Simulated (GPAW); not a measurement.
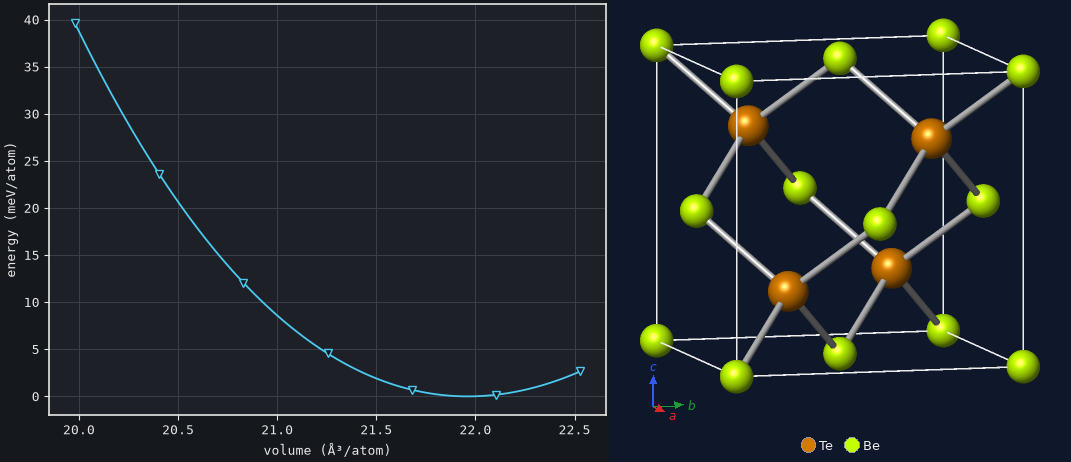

The plot gives the computed energy against volume for BeTe, space group F-43m (No. 216). The conventional cell is drawn beside the plot.

Structure:
```
Te Be
1.0
     0.00000    2.77000    2.77000
     2.77000    0.00000    2.77000
     2.77000    2.77000    0.00000
Te Be
1 1
Direct
  0.25000 0.25000 0.25000
  0.00000 0.00000 0.00000
```

How it was computed, with GPAW 26.7.0: PAW DFT in plane waves, on a grid or in atomic orbitals, no spin polarisation; energies at scaled volumes of the given cell, shape and fractions fixed, counted from the fit's minimum, third-order Birch-Murnaghan fit. Level: PBEsol.

| setting | value |
| --- | --- |
| k mesh | 8×8×8 |
| occupations | Fermi–Dirac |
| smearing width | 0.05 eV |
| potentials | PAW data sets made by gpaw setup for the functional |
| wave cutoff | 800 eV |
| program settings | basis pw |

This calculation gives: equilibrium volume 21.96 Å³/atom and bulk modulus 60.7 GPa.

Now the level changes from PBEsol to PBEsol with D3. Predict the effect.

The equilibrium volume falls from 21.96 to 21.57 Å³/atom (−1.8 %) and the bulk modulus hardly changes (60.7 and 60.8 GPa).

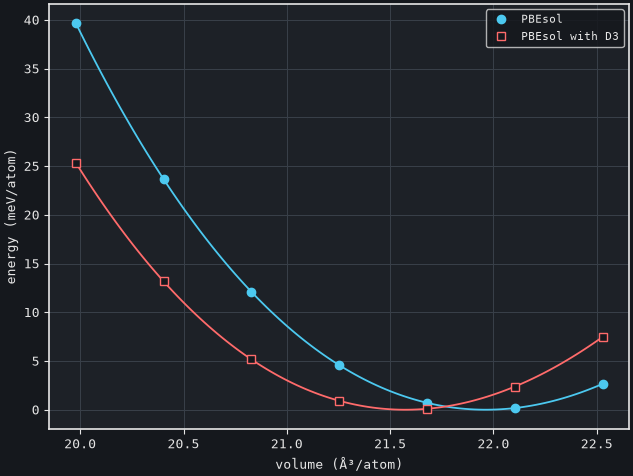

The two results together.

V0 and the bulk modulus come from third-order Birch–Murnaghan fits.

Wall time of the runs with 2 atoms in the input: PBEsol+D3 equation of state, 63 s; PBEsol equation of state, 65 s. They ran on one thread of Intel Xeon Platinum 8488C (Sapphire Rapids). Each time covers all that its run computed. The hosts were shared with other jobs.
